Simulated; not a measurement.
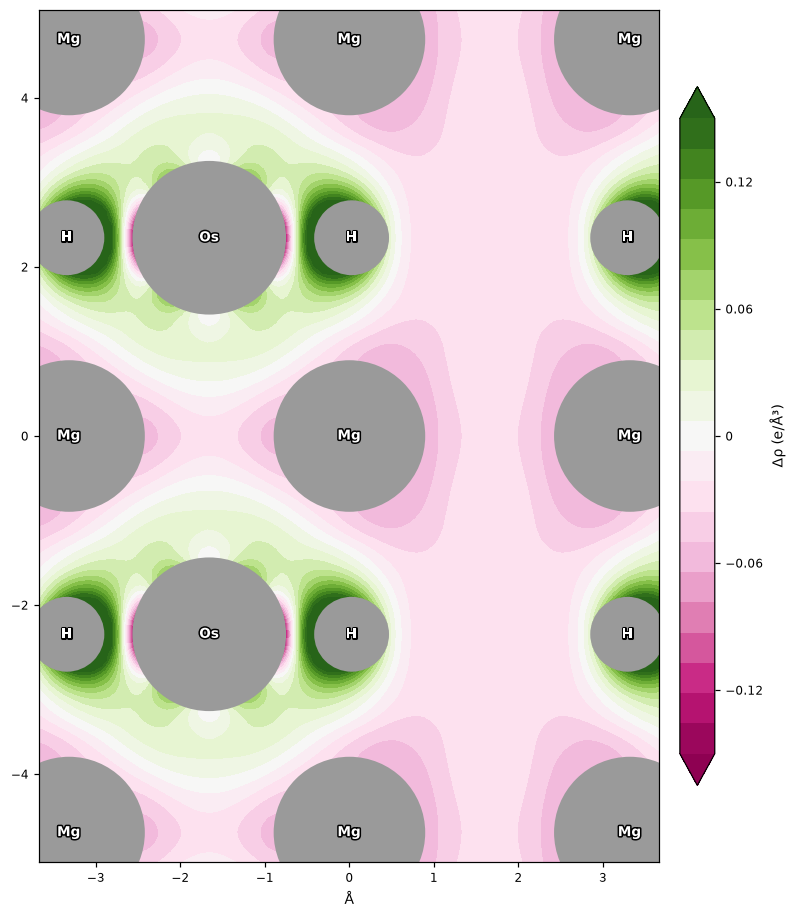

The picture shows: Mg2H6Os. Bonding charge density, ρ(crystal) − Σ ρ(neutral atoms): a map on the (011) plane of the conventional cell, with grey discs over the atomic cores. Cores are masked to 0.9 Å (Mg), 0.4 Å (H) and 0.9 Å (Os).

Space group Fm-3m; the calculation finds a residual pressure of about 3 GPa at this fixed cell. The cell comes from a database of computed structures, not from a measurement.

The calculation used DFT PBE, scalar-relativistic, plane waves, PAW.

In a PAW calculation such maps are meaningful between the atoms, not at the nuclei.

Q: Describe the bonding charge.

A: H–Os (1.68 Å): Δρ is −0.23 e/Å³ at the midpoint (inside or at the edge of a masked core, so read it with care).
Mg–Os (2.87 Å): Δρ is +0.03 e/Å³ at the midpoint.
Mg–Mg (3.32 Å): Δρ is −0.03 e/Å³ at the midpoint.
Over the whole cell, outside the masked cores, the largest gain lies at the edge of the masked core of H, and the largest loss lies in the shortest H–Os contact, between the masked cores.
The rearranged charge, half the integral of |Δρ|, is about 0.17 e an atom.
Bader charges: Mg +1.66, H −0.47 and Os −0.53 e.

The run behind this (9 atoms in its input) needed 54 s of wall time on 2 threads of Arm Neoverse N1, with a peak memory of 0.38 GiB. Launch command: `dft run input.yaml --threads 2 --pin off --max-ram 4096MiB --backend cpu --events-out ev --progress --plain --runs-dir out`. The host was shared, and the program was a development build.
